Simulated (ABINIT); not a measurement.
**Geometry relaxation, with input and output: Sb**

The run: geometry relaxation of Sb (P2₁/m, 2 atoms in the cell). Method and program: Kohn-Sham DFT of a periodic cell, PBE with D3, JTH PAW PBE v2.0, no spin polarisation (ABINIT 10.8.3).

The structure derives from a Materials Project entry. The input holds or restrains some coordinates.

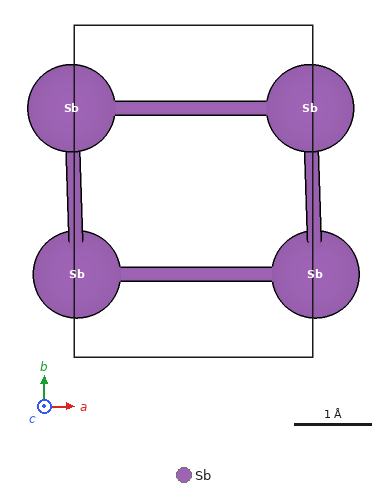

Figure 1. The structure as given in the input (ball-and-stick view of the cell of the calculation, along the c axis). An atom can appear more than once, as a periodic image. Near neighbours in the periodic cell (some may lie outside the picture): Sb has 6 Sb at 3.04 to 3.15 Å.

Summary:

| quantity | value |
| --- | --- |
| outcome | converged under the restraints of the input |
| space group (tolerance 0.01 Å) | P2₁/m (11) |
| electrons treated | 30 |
| free energy | −4496.5991 eV |
| dispersion energy | −0.5328 eV |
| gap on the k-point mesh | none (metallic) |
| pressure | 0.04 GPa |
| final volume | 59.53 Å³ |
| largest force (length of the vector) at the end, held atoms and coordinates included | 0.003 eV/Å |
| final cell | a = 3.046 Å, b = 4.403 Å, c = 4.440 Å, α = 90.00°, β = 90.08°, γ = 90.00° |
| hardware | 1 thread of Intel Xeon (Granite Rapids), 32 GiB of memory available, shared host |
| wall time | 3.7 min |
| peak memory | 0.12 GiB |

Input:
```python
import json, os
import numpy as np
from ase.constraints import FixSymmetry
from ase.optimize import LBFGS
from ase.filters import FrechetCellFilter
from ase.units import GPa
from ase.calculators.mixing import SumCalculator
from dftd3.ase import DFTD3
from ase.calculators.abinit import Abinit, AbinitProfile
from ase import Atoms

atoms = Atoms(['Sb', 'Sb'],
              cell=[[3.122402, 0.0, 0.0], [0.0, 4.347518, 0.0], [-0.038915, 0.0, 4.405852]],
              scaled_positions=[[0.011389, 0.25, 0.241166], [0.988611, 0.75, 0.758834]],
              pbc=True)

profile = AbinitProfile(command='abinit', pp_paths=[os.path.abspath('pseudos')])
params = dict(
    pps='pawxml', xc='PBE',
    chksymtnons=0,
    tolsym=1e-05,
    ecut=435.3822,
    pawecutdg=870.7644,
    pawxcdev=0,
    kptopt=1,
    ngkpt=[6, 4, 4],
    nshiftk=1,
    shiftk=[0.0, 0.0, 0.0],
    ixc=11,
    nband=19,
    occopt=3,
    tsmear=0.05,
    nstep=100,
    tolvrs=1e-09,
    prtwf=0,
    prtden=0,
    ecutsm=0.5,
)

atoms.calc = SumCalculator([Abinit(profile=profile, directory='run', **params), DFTD3(method='pbe', damping='d3zero')])
atoms.set_constraint(FixSymmetry(atoms, symprec=1e-4))
opt = LBFGS(FrechetCellFilter(atoms), trajectory='opt.traj')
converged = opt.run(fmax=0.01, steps=30)
print('converged', converged)
print('cell (A)', np.round(atoms.cell[:], 5).tolist())
energy = atoms.get_potential_energy()
forces = atoms.get_forces()
stress = atoms.get_stress()
print(f'energy {energy:.6f} eV')
print('forces (eV/A)')
print(np.round(forces, 5))
print('stress (GPa, Voigt, tension positive)', np.round(stress / GPa, 4))
json.dump(dict(energy=energy, forces=forces.tolist(), stress=stress.tolist(), cell=atoms.cell.tolist(), frac=atoms.get_scaled_positions(wrap=False).tolist()), open('results.json', 'w'))
```

File abinit.in:
```
chksymtnons 0
ecut 435.3822 eV
ecutsm 0.5
ixc 11
kptopt 1
natom 2
nband 19
ngkpt
6 4 4
nshiftk 1
nsppol 1
nstep 100
occopt 3
pawecutdg 870.7644 eV
pawxcdev 0
prtden 0
prtwf 0
shiftk
0.0 0.0 0.0
tolsym 1e-05
tolvrs 1e-09
tsmear 0.05 eV
#Definition of the unit cell
acell
1.00000000000000 1.00000000000000 1.00000000000000 Angstrom
rprim
3.04568830606989 0.00000000000000 0.01115916532923
0.00000000000000 4.40269549081510 0.00000000000000
-0.02265973129160 0.00000000000000 4.43945476258624
chkprim 0 # Allow non-primitive cells
#Definition of the atom types
ntypat 1
znucl 51
#Enumerate different atomic species
typat
 1 1
pseudos "./pseudos/Sb.GGA_PBE-JTH.xml"
#Definition of the atoms
xcart
-0.00813320642719 2.07997217327443 2.03583754711267
5.72082928333730 6.23991651982330 6.37460386848293
chkexit 1 # abinit.exit file in the running directory terminates after the current SCF
```

Run as:
```bash
python run.py
```

Output:
```
Step          Energy          fmax
LBFGS:    0    -4496.568899        0.806399
LBFGS:    1    -4496.579865        0.646925
LBFGS:    2    -4496.596427        0.188285
LBFGS:    3    -4496.597513        0.047652
LBFGS:    4    -4496.597547        0.046526
LBFGS:    5    -4496.598623        0.058732
LBFGS:    6    -4496.598712        0.060286
LBFGS:    7    -4496.598928        0.041781
LBFGS:    8    -4496.599108        0.020989
LBFGS:    9    -4496.599056        0.019252
LBFGS:   10    -4496.599085        0.019094
LBFGS:   11    -4496.599120        0.013558
LBFGS:   12    -4496.599035        0.009413
converged True
cell (A) [[3.04569, 0.0, 0.01116], [0.0, 4.4027, 0.0], [-0.02266, 0.0, 4.43945]]
energy -4496.599035 eV
forces (eV/A)
[[-0.0016  -0.      -0.00283]
 [ 0.0016   0.       0.00283]]
stress (GPa, Voigt, tension positive) [-0.0487 -0.0292 -0.0283  0.     -0.0144 -0.    ]
```

Trajectory as extended XYZ (Å, eV, eV/Å), 13 frames, from step=0 to step=12:
```
2
Lattice="3.1224 0.0000 0.0000 0.0000 4.3475 0.0000 -0.0389 0.0000 4.4059" Properties=species:S:1:pos:R:3:forces:R:3 step=0 energy=-4496.56890
Sb    0.0262    1.0869    1.0625   -0.0406   0.0000   0.0603
Sb    3.0573    3.2606    3.3433    0.0406   0.0000  -0.0603
2
Lattice="3.1045 0.0000 0.0003 0.0000 4.3583 0.0000 -0.0383 0.0000 4.4145" Properties=species:S:1:pos:R:3:forces:R:3 step=1 energy=-4496.57986
Sb    0.0255    1.0896    1.0655   -0.0455   0.0000   0.0405
Sb    3.0406    3.2687    3.3493    0.0455   0.0000  -0.0405
2
Lattice="3.0316 0.0000 0.0015 0.0000 4.4028 0.0000 -0.0357 0.0000 4.4522" Properties=species:S:1:pos:R:3:forces:R:3 step=2 energy=-4496.59643
Sb    0.0221    1.1007    1.0776   -0.0493   0.0000   0.0072
Sb    2.9738    3.3021    3.3761    0.0493   0.0000  -0.0072
2
Lattice="3.0463 0.0000 0.0014 0.0000 4.3950 0.0000 -0.0360 0.0000 4.4446" Properties=species:S:1:pos:R:3:forces:R:3 step=3 energy=-4496.59751
Sb    0.0222    1.0987    1.0754   -0.0483   0.0000   0.0070
Sb    2.9881    3.2962    3.3707    0.0483   0.0000  -0.0070
2
Lattice="3.0462 0.0000 0.0016 0.0000 4.3959 0.0000 -0.0357 0.0000 4.4448" Properties=species:S:1:pos:R:3:forces:R:3 step=4 energy=-4496.59755
Sb    0.0216    1.0990    1.0756   -0.0472   0.0000   0.0064
Sb    2.9888    3.2970    3.3708    0.0472   0.0000  -0.0064
2
Lattice="3.0481 0.0000 0.0058 0.0000 4.4145 0.0000 -0.0301 0.0000 4.4441" Properties=species:S:1:pos:R:3:forces:R:3 step=5 energy=-4496.59862
Sb    0.0061    1.1036    1.0781   -0.0213   0.0000  -0.0036
Sb    3.0119    3.3108    3.3718    0.0213   0.0000   0.0036
2
Lattice="3.0485 0.0000 0.0068 0.0000 4.4160 0.0000 -0.0287 0.0000 4.4422" Properties=species:S:1:pos:R:3:forces:R:3 step=6 energy=-4496.59871
Sb    0.0027    1.1040    1.0781   -0.0152   0.0000  -0.0045
Sb    3.0172    3.3120    3.3709    0.0152   0.0000   0.0045
2
Lattice="3.0482 0.0000 0.0090 0.0000 4.4151 0.0000 -0.0257 0.0000 4.4364" Properties=species:S:1:pos:R:3:forces:R:3 step=7 energy=-4496.59893
Sb   -0.0037    1.1038    1.0774   -0.0036   0.0000  -0.0045
Sb    3.0262    3.3113    3.3680    0.0036   0.0000   0.0045
2
Lattice="3.0470 0.0000 0.0097 0.0000 4.4117 0.0000 -0.0247 0.0000 4.4339" Properties=species:S:1:pos:R:3:forces:R:3 step=8 energy=-4496.59911
Sb   -0.0052    1.1029    1.0768   -0.0006   0.0000  -0.0032
Sb    3.0275    3.3088    3.3667    0.0006   0.0000   0.0032
2
Lattice="3.0461 0.0000 0.0098 0.0000 4.4090 0.0000 -0.0246 0.0000 4.4338" Properties=species:S:1:pos:R:3:forces:R:3 step=9 energy=-4496.59906
Sb   -0.0047    1.1023    1.0766   -0.0015   0.0000  -0.0024
Sb    3.0262    3.3068    3.3670    0.0015   0.0000   0.0024
2
Lattice="3.0457 0.0000 0.0099 0.0000 4.4075 0.0000 -0.0244 0.0000 4.4345" Properties=species:S:1:pos:R:3:forces:R:3 step=10 energy=-4496.59908
Sb   -0.0044    1.1019    1.0766   -0.0020   0.0000  -0.0023
Sb    3.0258    3.3056    3.3678    0.0020   0.0000   0.0023
2
Lattice="3.0454 0.0000 0.0104 0.0000 4.4046 0.0000 -0.0236 0.0000 4.4370" Properties=species:S:1:pos:R:3:forces:R:3 step=11 energy=-4496.59912
Sb   -0.0041    1.1012    1.0769   -0.0023   0.0000  -0.0024
Sb    3.0258    3.3035    3.3705    0.0023   0.0000   0.0024
2
Lattice="3.0457 0.0000 0.0112 0.0000 4.4027 0.0000 -0.0227 0.0000 4.4395" Properties=species:S:1:pos:R:3:forces:R:3 step=12 energy=-4496.59904
Sb   -0.0043    1.1007    1.0773   -0.0016   0.0000  -0.0028
Sb    3.0273    3.3020    3.3733    0.0016   0.0000   0.0028
```

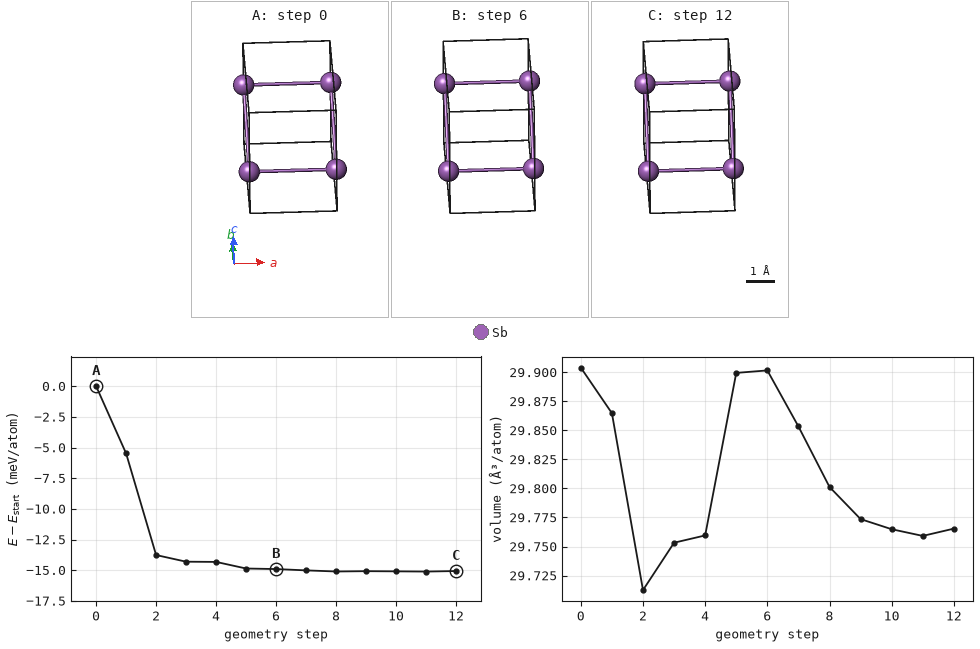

Figure 2. Frames of the restrained relaxation (ball-and-stick view of the cell of the calculation, seen at an oblique angle) above the curves, on which the letters mark them (steps are counted from 0).

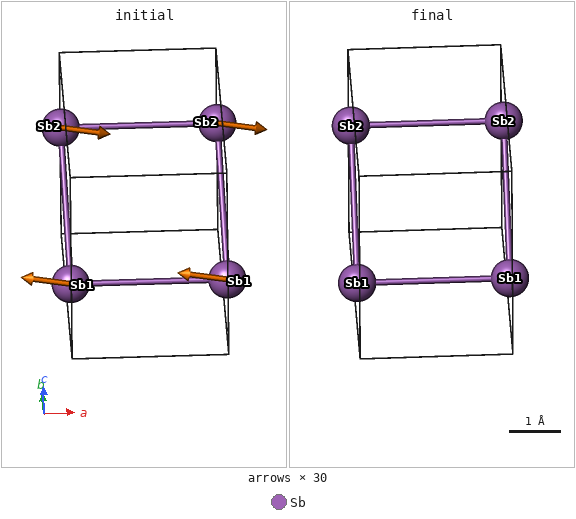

Figure 3. Before (left) and after (right) the restrained relaxation, at one scale (ball-and-stick view of the cell of the calculation, seen at an oblique angle). The orange arrows give the displacements (without the part carried along by the change of the cell), magnified 30 times. The largest moves relative to the cell, 0.034 Å, are those of Sb1 and Sb2. Cell: a 3.122 → 3.046 Å (−2.5 %), b 4.348 → 4.403 Å (+1.3 %), c 4.406 → 4.440 Å (+0.8 %), β 90.5° → 90.1°. Volume −0.5 %. Among the contacts that change: Sb1–Sb1 3.122 → 3.046 Å, Sb1–Sb2 3.040 → 3.080 Å. The space group stays P2_1/m (No. 11). Over 12 geometry steps the energy falls by 15.1 meV per atom. Largest force component: 0.06 eV/Å at the start, 0.0028 eV/Å at the end. (Atoms are counted from 1 in the order of the input.)
